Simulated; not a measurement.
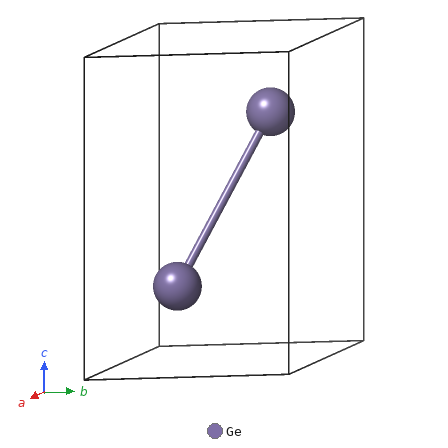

System: Ge, space group Cmcm (No. 63). The picture shows the cell.

Starting cell:
```xyz
2
Lattice="1.4881 -2.5947 0.0000 1.4881 2.5947 0.0000 0.0000 0.0000 4.7276" Properties=species:S:1:pos:R:3 pbc="T T T"
Ge    1.4881   -0.8643    1.1819
Ge    1.4881    0.8643    3.5457
```

Computed with an electronic-structure code: deformation of a crystal at fixed volume, lengths along the axis scaled against those across it, fractional coordinates fixed, by plane-wave density functional theory with PAW datasets, free energies less that of the undisturbed cell, pressure positive in compression; scalar-relativistic. Level: r2SCAN, no spin polarisation.

- wave cutoff: 500 eV
- k mesh: 20×20×12
- occupations: Gaussian
- smearing width: 0.15 eV
- k shift: (0, 0, 0) (mesh steps)
- start: as given
- path: axial
- axis direction: (0, 0, 1) (Cartesian unit vector)

Describe the result: the energy change and pressure against relative axial ratio. The relative axial ratio takes the values 0.80, 0.85, 0.92, 0.96, 1.00, 1.05, 1.10, 1.20, 1.30.

The energy change is 35.64 meV/atom at relative axial ratio 0.80 and 89.53 meV/atom at 1.30; the lowest computed point is at relative axial ratio 1.05 (−3.95 meV/atom); the curve passes over a maximum at 0.85 (39.64 meV/atom) and turns down again towards the edge of the range. The pressure goes from 4.138 GPa at relative axial ratio 0.80 to 5.753 GPa at 1.30, not monotonically, with a low of 1.863 GPa at 1.00.

| axial ratio relative to the start | energy change (meV/atom) | pressure (GPa) |
| --- | --- | --- |
| 0.80 | 35.64 | 4.138 |
| 0.85 | 39.64 | 3.674 |
| 0.92 | 22.45 | 2.397 |
| 0.96 | 11.20 | 2.315 |
| 1.00 | 0.00 | 1.863 |
| 1.05 | −3.95 | 1.942 |
| 1.10 | −3.25 | 2.203 |
| 1.20 | 23.45 | 3.391 |
| 1.30 | 89.53 | 5.753 |

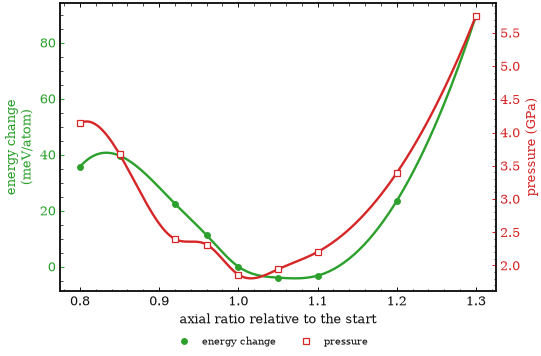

Caveats: reference crystal is not relaxed; the atomic fractions, and in a volume scan the shape, are frozen while scaling, which makes layered, chain and framework solids too stiff.

Time and hardware: 9 of the runs behind this (r2SCAN single point; inputs of 2 atoms) took 72 s to 1.9 min of wall time each (median 88 s), on one thread of Intel Xeon at 2.5 GHz (Skylake/Cascade Lake). Launch command: `dft run input.yaml --threads 1 --pin off --max-ram 2560MiB --backend cpu --events-out ev --progress --plain --runs-dir out`. The hosts were shared with other jobs. The program was a development build.
